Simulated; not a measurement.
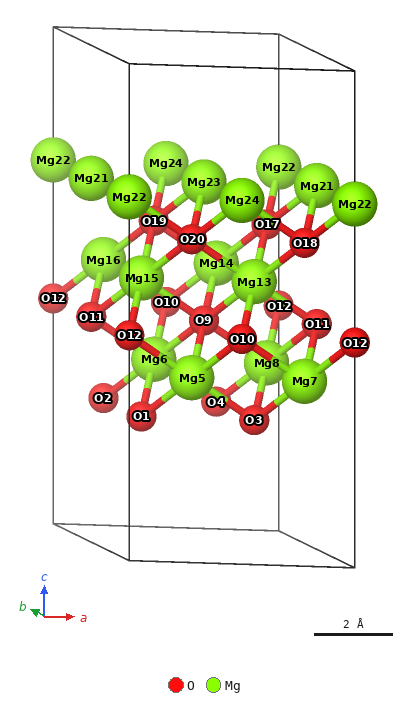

*The starting structure (ball-and-stick view of the cell of the calculation, with the vacuum cut short, seen slightly off an axis; atoms are numbered from 1 in the order of the input). An atom can appear more than once, as a periodic image.*

MgO: geometry relaxation (part 1 of 4)

The run: geometry relaxation of MgO (slab, 24 atoms in the cell). Method and program: DFT PBE+D3(BJ), scalar-relativistic, plane waves, PAW, no spin polarisation.

The structure derives from an entry of the Crystallography Open Database. The input holds or restrains some coordinates. It belongs to a series of runs on one base structure; here: clean slab, lower planes held. Figures and captions count atoms from 1; the log counts them from 0 in places.

### Output
```
Engine: dft, x86_64-unknown-linux-gnu
Pseudopotentials: kind: paw
Pseudopotential: O, paw, valence charge 6, recommended cutoff 420 eV (normal), O.paw
Pseudopotential: Mg, paw, valence charge 10, recommended cutoff 420 eV (normal), Mg.paw
Functional definition: PBE
  parameter kappa = 0.804
  parameter beta = 0.06672455060314922
  exchange = pbe_x(kappa = kappa, mu = beta*pi^2/3)
  correlation = pbe_c(beta = beta)
Crystal: 24 atoms, lattice volume = 676.896 Å³
Basis set: ecut = 420 eV, 13201 PW (Γ), exchange–correlation on 80×80×300 points (8 copies of the dense FFT grid, shifted against one another)
Bands: 120, of which v1, the nominal top of the filled ones, is band 96 counted from 1 (95 counted from 0)
Symmetry: 24 space group operations
Space group: P3m1 (ITA 156), of the structure as read, at distance tolerance 8.8e-5 Å
k-points: 3 of 9 (time reversal used)
Non-local potential: O, projectors of the file, l = 0: 2, l = 1: 2, l = 2: 1
Non-local potential: Mg, projectors of the file, l = 0: 3, l = 1: 2, l = 2: 1
PAW form: soft (Blöchl's): semilocal exchange-correlation on the pseudo side does not see the compensation charge
PAW one-centre angular grid: O, 110 points (default); XC on 64 Gauss nodes
PAW one-centre angular grid: Mg, 110 points (default); XC on 64 Gauss nodes
Initial density: superposition of atomic densities (neutral atoms: chi_scale 0, normalization atom), corrected by the library's trained network
Initial wavefunctions: pseudopotential atomic-orbital guess
Functional: x = pbe(κ = 0.804, μ = 0.2195149727645171), c = pbe(β = 0.06672455060314922)
SCF iter   1: F=—  HF=-29912.987588 eV  |F-HF|=—  |Δ(HF+E_count)|=         —  Δρ=1.38e-2  dr2=1.82e1  ethr=1.77e-3  p=0.822 e·Å  D=2.20e-1 V/Å  ΔV_dip=-4.85 eV  dr2_dipole=8.79e0  V_vac-E_F(+/−)=4.91/9.75 eV  ⟨swp⟩=9.7  Hψ=1815  notcnv=0  defer=42
efield: sawtooth ramp at fractional position 0.9800 (placed from the atoms, in the widest stretch of the axis that holds none; the zero of the levels goes with the place), width 0.0400; the density the first Hamiltonian is built on has a dipole p = 0.822 e·Å; the dipole correction subtracts the counter field D = 2.20e-1 V/Å, which shifts the + side's vacuum level by -4.85 eV against the − side's; the planar-averaged density in the ramp window peaks in size at 3.4e-5 e/Å³
preconditioner: auto → LDOS  [insulator: Δε(μ)=0.256 eV  Ē_g=12.883 eV  σ=0.050 eV  W_gap=0.55  n_scr=122 (ndim 8)  ℏωp=14.0 eV  f_vac=0.577  D(μ)=29.40/eV (n_scr^D=252)  ε∞_Penn≈2.2  β→1.0]
SCF iter   2: F=—  HF=-29912.686548 eV  |F-HF|=—  |Δ(HF+E_count)|=   3.01e-1  Δρ=8.66e-3  dr2=5.72e0  ethr=1.77e-3  p=0.864 e·Å  D=2.31e-1 V/Å  ΔV_dip=-5.10 eV  dr2_dipole=2.78e0  V_vac-E_F(+/−)=4.90/10.00 eV  ⟨swp⟩=2.0  Hψ=436  notcnv=0  defer=46
SCF iter   3: F=—  HF=-29912.970276 eV  |F-HF|=—  |Δ(HF+E_count)|=   2.84e-1  Δρ=8.72e-3  dr2=5.55e0  ethr=1.77e-3  p=1.061 e·Å  D=2.84e-1 V/Å  ΔV_dip=-6.26 eV  dr2_dipole=2.84e0  V_vac-E_F(+/−)=3.86/10.12 eV  ⟨swp⟩=2.3  Hψ=346  notcnv=0  defer=46
SCF iter   4: F=—  HF=-29912.730503 eV  |F-HF|=—  |Δ(HF+E_count)|=   2.40e-1  Δρ=8.69e-3  dr2=5.08e0  ethr=1.77e-3  p=0.958 e·Å  D=2.56e-1 V/Å  ΔV_dip=-5.65 eV  dr2_dipole=2.45e0  V_vac-E_F(+/−)=4.44/10.10 eV  ⟨swp⟩=1.7  Hψ=417  notcnv=0  defer=46
SCF iter   5: F=—  HF=-29912.609038 eV  |F-HF|=—  |Δ(HF+E_count)|=   1.21e-1  Δρ=6.90e-3  dr2=3.17e0  ethr=1.77e-3  p=0.925 e·Å  D=2.47e-1 V/Å  ΔV_dip=-5.46 eV  dr2_dipole=1.53e0  V_vac-E_F(+/−)=4.62/10.08 eV  ⟨swp⟩=1.0  Hψ=314  notcnv=0  defer=46
SCF iter   6: F=—  HF=-29912.630526 eV  |F-HF|=—  |Δ(HF+E_count)|=   2.15e-2  Δρ=8.10e-3  dr2=4.46e0  ethr=1.65e-3  p=0.937 e·Å  D=2.51e-1 V/Å  ΔV_dip=-5.53 eV  dr2_dipole=2.16e0  V_vac-E_F(+/−)=4.55/10.08 eV  ⟨swp⟩=1.3  Hψ=315  notcnv=0  defer=46
SCF iter   7: F=—  HF=-29912.652271 eV  |F-HF|=—  |Δ(HF+E_count)|=   2.17e-2  Δρ=7.95e-3  dr2=4.66e0  ethr=1.65e-3  p=0.940 e·Å  D=2.51e-1 V/Å  ΔV_dip=-5.54 eV  dr2_dipole=2.28e0  V_vac-E_F(+/−)=4.55/10.10 eV  ⟨swp⟩=1.7  Hψ=379  notcnv=0  defer=46
SCF iter   8: F=—  HF=-29912.677386 eV  |F-HF|=—  |Δ(HF+E_count)|=   2.51e-2  Δρ=8.29e-3  dr2=4.89e0  ethr=1.65e-3  p=0.942 e·Å  D=2.52e-1 V/Å  ΔV_dip=-5.56 eV  dr2_dipole=2.37e0  V_vac-E_F(+/−)=4.54/10.09 eV  ⟨swp⟩=1.7  Hψ=386  notcnv=0  defer=46
SCF iter   9: F=—  HF=-29912.734610 eV  |F-HF|=—  |Δ(HF+E_count)|=   5.72e-2  Δρ=8.22e-3  dr2=5.04e0  ethr=1.65e-3  p=0.959 e·Å  D=2.56e-1 V/Å  ΔV_dip=-5.66 eV  dr2_dipole=2.45e0  V_vac-E_F(+/−)=4.44/10.10 eV  ⟨swp⟩=1.7  Hψ=316  notcnv=0  defer=46
SCF iter  10: F=—  HF=-29912.700025 eV  |F-HF|=—  |Δ(HF+E_count)|=   3.46e-2  Δρ=8.25e-3  dr2=4.96e0  ethr=1.65e-3  p=0.951 e·Å  D=2.54e-1 V/Å  ΔV_dip=-5.61 eV  dr2_dipole=2.40e0  V_vac-E_F(+/−)=4.48/10.10 eV  ⟨swp⟩=1.7  Hψ=334  notcnv=0  defer=46
SCF iter  11: F=—  HF=-29912.688063 eV  |F-HF|=—  |Δ(HF+E_count)|=   1.20e-2  Δρ=8.42e-3  dr2=4.95e0  ethr=1.65e-3  p=0.946 e·Å  D=2.53e-1 V/Å  ΔV_dip=-5.58 eV  dr2_dipole=2.40e0  V_vac-E_F(+/−)=4.49/10.07 eV  ⟨swp⟩=1.7  Hψ=319  notcnv=0  defer=46
SCF iter  12: F=—  HF=-29912.606880 eV  |F-HF|=—  |Δ(HF+E_count)|=   8.12e-2  Δρ=6.71e-3  dr2=2.97e0  ethr=1.65e-3  p=0.920 e·Å  D=2.46e-1 V/Å  ΔV_dip=-5.43 eV  dr2_dipole=1.43e0  V_vac-E_F(+/−)=4.64/10.07 eV  ⟨swp⟩=1.7  Hψ=360  notcnv=0  defer=46
SCF iter  13: F=—  HF=-29912.602531 eV  |F-HF|=—  |Δ(HF+E_count)|=   4.35e-3  Δρ=5.34e-3  dr2=2.31e0  ethr=1.55e-3  p=0.890 e·Å  D=2.38e-1 V/Å  ΔV_dip=-5.25 eV  dr2_dipole=1.14e0  V_vac-E_F(+/−)=4.78/10.03 eV  ⟨swp⟩=1.7  Hψ=483  notcnv=0  defer=46
SCF iter  14: F=—  HF=-29912.582943 eV  |F-HF|=—  |Δ(HF+E_count)|=   1.96e-2  Δρ=1.06e-3  dr2=3.43e-2  ethr=1.21e-3  p=0.906 e·Å  D=2.42e-1 V/Å  ΔV_dip=-5.35 eV  dr2_dipole=1.42e-2  V_vac-E_F(+/−)=4.72/10.06 eV  ⟨swp⟩=1.7  Hψ=319  notcnv=0  defer=46
SCF iter  15: F=—  HF=-29912.585463 eV  |F-HF|=—  |Δ(HF+E_count)|=   2.52e-3  Δρ=3.29e-3  dr2=6.90e-1  ethr=1.79e-5  p=0.912 e·Å  D=2.44e-1 V/Å  ΔV_dip=-5.38 eV  dr2_dipole=3.29e-1  V_vac-E_F(+/−)=4.69/10.07 eV  ⟨swp⟩=2.0  Hψ=362  notcnv=0  defer=46
SCF iter  16: F=—  HF=-29912.583364 eV  |F-HF|=—  |Δ(HF+E_count)|=   2.10e-3  Δρ=2.30e-3  dr2=3.31e-1  ethr=1.79e-5  p=0.911 e·Å  D=2.43e-1 V/Å  ΔV_dip=-5.37 eV  dr2_dipole=1.57e-1  V_vac-E_F(+/−)=4.69/10.06 eV  ⟨swp⟩=1.0  Hψ=314  notcnv=0  defer=46
SCF iter  17: F=—  HF=-29912.581858 eV  |F-HF|=—  |Δ(HF+E_count)|=   1.51e-3  Δρ=1.09e-3  dr2=7.63e-2  ethr=1.79e-5  p=0.910 e·Å  D=2.43e-1 V/Å  ΔV_dip=-5.37 eV  dr2_dipole=3.64e-2  V_vac-E_F(+/−)=4.69/10.06 eV  ⟨swp⟩=1.3  Hψ=315  notcnv=0  defer=46
SCF iter  18: F=—  HF=-29912.581591 eV  |F-HF|=—  |Δ(HF+E_count)|=   2.66e-4  Δρ=5.43e-4  dr2=2.26e-2  ethr=1.79e-5  p=0.908 e·Å  D=2.43e-1 V/Å  ΔV_dip=-5.36 eV  dr2_dipole=1.10e-2  V_vac-E_F(+/−)=4.69/10.05 eV  ⟨swp⟩=1.0  Hψ=314  notcnv=0  defer=46
SCF iter  19: F=—  HF=-29912.581444 eV  |F-HF|=—  |Δ(HF+E_count)|=   1.47e-4  Δρ=4.22e-5  dr2=1.86e-5  ethr=1.18e-5  p=0.909 e·Å  D=2.43e-1 V/Å  ΔV_dip=-5.36 eV  dr2_dipole=5.52e-6  V_vac-E_F(+/−)=4.69/10.06 eV  ⟨swp⟩=1.7  Hψ=339  notcnv=0  defer=46
SCF iter  20: F=—  HF=-29912.581685 eV  |F-HF|=—  |Δ(HF+E_count)|=   2.41e-4  Δρ=4.97e-5  dr2=1.56e-4  ethr=9.66e-9  p=0.909 e·Å  D=2.43e-1 V/Å  ΔV_dip=-5.36 eV  dr2_dipole=7.67e-5  V_vac-E_F(+/−)=4.69/10.06 eV  ⟨swp⟩=31.3  Hψ=4448  notcnv=0
SCF iter  21: F=-29912.581657 eV  HF=-29912.581686 eV  |F-HF|=2.86e-5  |Δ(HF+E_count)|=   8.10e-7  Δρ=1.89e-5  dr2=1.98e-5  ethr=9.66e-9  p=0.909 e·Å  D=2.43e-1 V/Å  ΔV_dip=-5.36 eV  dr2_dipole=9.72e-6  V_vac-E_F(+/−)=4.69/10.05 eV  ⟨swp⟩=16.0  Hψ=3006  notcnv=0
SCF 1 converged in 21 iterations: F = -29912.581657 eV  dr2 = 1.98e-5
  greatest PAW one-centre occupation: 1.000 electrons in one spin orbital (limit 2), on the Mg atom at site 15 (counted from 0), in its partial waves of l = 0
relax step   1: F+E_penalty+E_count = -29912.58165738 eV  Δ(F+E_penalty+E_count) = +0.000e0 eV  max|allowed force component| = 1.467e0 eV/Å  Δτ_max = 0.0000 Å  (21 SCF iters, dr2 threshold 2.25e-5 eV, accepted)
Initial density: handed on by an earlier stage of this run
Initial wavefunctions: those handed on with the density
iter 1 solved again at ethr=2.96e-4 eV; its pass at ethr=3.10e-3 eV (dr2=5.68e-1 eV) is discarded
SCF iter   1: F=—  HF=-29912.795269 eV  |F-HF|=—  |Δ(HF+E_count)|=         —  Δρ=3.47e-3  dr2=5.65e-1  ethr=2.96e-4  p=0.909 e·Å  D=2.43e-1 V/Å  ΔV_dip=-5.36 eV  dr2_dipole=2.62e-1  V_vac-E_F(+/−)=4.68/10.04 eV  ⟨swp⟩=1.7  Hψ=941  notcnv=0  defer=46
efield: sawtooth ramp at fractional position 0.9800 (handed on by an earlier solve), width 0.0400; the density the first Hamiltonian is built on has a dipole p = 0.909 e·Å; the dipole correction subtracts the counter field D = 2.43e-1 V/Å, which shifts the + side's vacuum level by -5.36 eV against the − side's; the planar-averaged density in the ramp window peaks in size at 7.7e-6 e/Å³
preconditioner: auto → LDOS  [insulator: Δε(μ)=0.066 eV  Ē_g=12.523 eV  σ=0.050 eV  W_gap=0.63  n_scr=122 (ndim 8)  ℏωp=14.0 eV  f_vac=0.578  D(μ)=25.85/eV (n_scr^D=228)  ε∞_Penn≈2.2  β→1.0]
SCF iter   2: F=—  HF=-29912.783168 eV  |F-HF|=—  |Δ(HF+E_count)|=   1.21e-2  Δρ=1.76e-3  dr2=1.37e-1  ethr=2.94e-4  p=0.916 e·Å  D=2.45e-1 V/Å  ΔV_dip=-5.40 eV  dr2_dipole=6.23e-2  V_vac-E_F(+/−)=4.65/10.06 eV  ⟨swp⟩=2.0  Hψ=331  notcnv=0  defer=46
SCF iter   3: F=—  HF=-29912.785535 eV  |F-HF|=—  |Δ(HF+E_count)|=   2.37e-3  Δρ=1.34e-3  dr2=6.49e-2  ethr=7.15e-5  p=0.918 e·Å  D=2.45e-1 V/Å  ΔV_dip=-5.42 eV  dr2_dipole=2.86e-2  V_vac-E_F(+/−)=4.65/10.06 eV  ⟨swp⟩=2.0  Hψ=429  notcnv=0  defer=46
SCF iter   4: F=—  HF=-29912.784043 eV  |F-HF|=—  |Δ(HF+E_count)|=   1.49e-3  Δρ=2.17e-4  dr2=3.45e-3  ethr=3.38e-5  p=0.918 e·Å  D=2.45e-1 V/Å  ΔV_dip=-5.41 eV  dr2_dipole=1.61e-3  V_vac-E_F(+/−)=4.65/10.06 eV  ⟨swp⟩=2.3  Hψ=403  notcnv=0  defer=46
SCF iter   5: F=—  HF=-29912.783969 eV  |F-HF|=—  |Δ(HF+E_count)|=   7.38e-5  Δρ=1.09e-4  dr2=9.50e-5  ethr=5.21e-8  p=0.918 e·Å  D=2.45e-1 V/Å  ΔV_dip=-5.41 eV  dr2_dipole=1.15e-6  V_vac-E_F(+/−)=4.65/10.07 eV  ⟨swp⟩=26.3  Hψ=4404  notcnv=0
SCF iter   6: F=-29912.783994 eV  HF=-29912.783989 eV  |F-HF|=5.53e-6  |Δ(HF+E_count)|=   2.00e-5  Δρ=6.54e-5  dr2=2.82e-5  ethr=4.95e-8  p=0.917 e·Å  D=2.45e-1 V/Å  ΔV_dip=-5.41 eV  dr2_dipole=3.13e-7  V_vac-E_F(+/−)=4.65/10.07 eV  ⟨swp⟩=20.0  Hψ=3848  notcnv=0
SCF 2 converged in 6 iterations: F = -29912.783994 eV  dr2 = 2.82e-5
relax step   2: F+E_penalty+E_count = -29912.78399434 eV  Δ(F+E_penalty+E_count) = -2.023e-1 eV  max|allowed force component| = 8.366e-1 eV/Å  Δτ_max = 0.0367 Å  (6 SCF iters, dr2 threshold 1.00e-4 eV, accepted)
iter 1 solved again at ethr=1.33e-3 eV; its pass at ethr=3.10e-3 eV (dr2=2.55e0 eV) is discarded
```

Time and hardware: a run of the PBE+D3(BJ) relaxation behind this (24 atoms in its input) took 41 s on 4 threads of Arm Neoverse V2, with a peak memory of 1.2 GiB. Launch command: `dft run input.yaml --threads 4 --pin off --max-ram 10240MiB --backend cpu --events-out ev --progress --plain --runs-dir out`. The host was shared, so the time is rough. The program was a development build.
